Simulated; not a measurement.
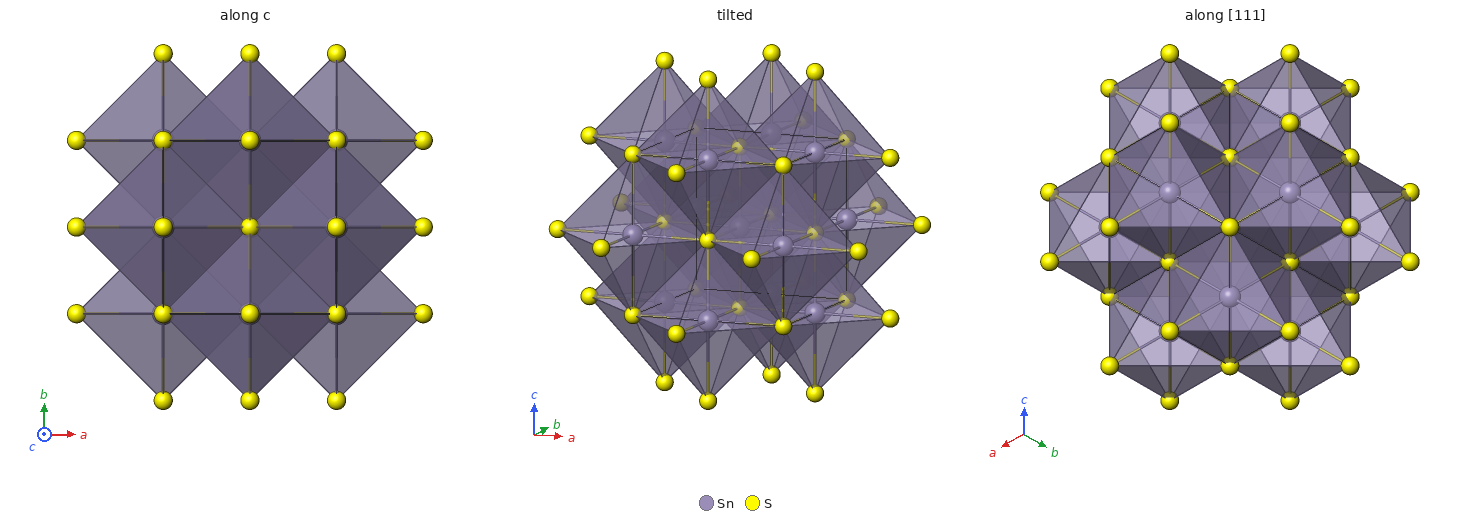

A polyhedral rendering, viewed along the c axis, slightly off an axis and along [111]. The parallelepiped is the conventional unit cell. Some atoms of the next cells are drawn as well.

Unit-cell dimensions: a = 5.74 Å, b = 5.74 Å, c = 5.74 Å, α = 90.00°, β = 90.00°, γ = 90.00°.

The composition is SnS.

**To which lattice type does it belong?**

Face-centred cubic.

**What is the space group?**

Fm-3m (No. 225), with Sn on 4b and S on 4a.

**Which textbook structure type do you recognise?**

Rock salt (NaCl type).

**Does the bonding give isolated units, chains, sheets or a framework?**

The bonds build a three-dimensional framework.

**Describe the polyhedral units and how they are joined.**

The polyhedra are SnS6 octahedra; they share corners and edges.

Provenance: a structure as deposited in the Crystallography Open Database. Earlier steps of the study may have refined or changed the cell and positions. It went into a calculation with the program.

Time and hardware: the PBEsol single point behind this (2 atoms in its input) took 2.5 min of wall time on one thread of Arm Neoverse V2, with a peak memory of 0.85 GiB. The host was shared with other jobs. The program was a development build.
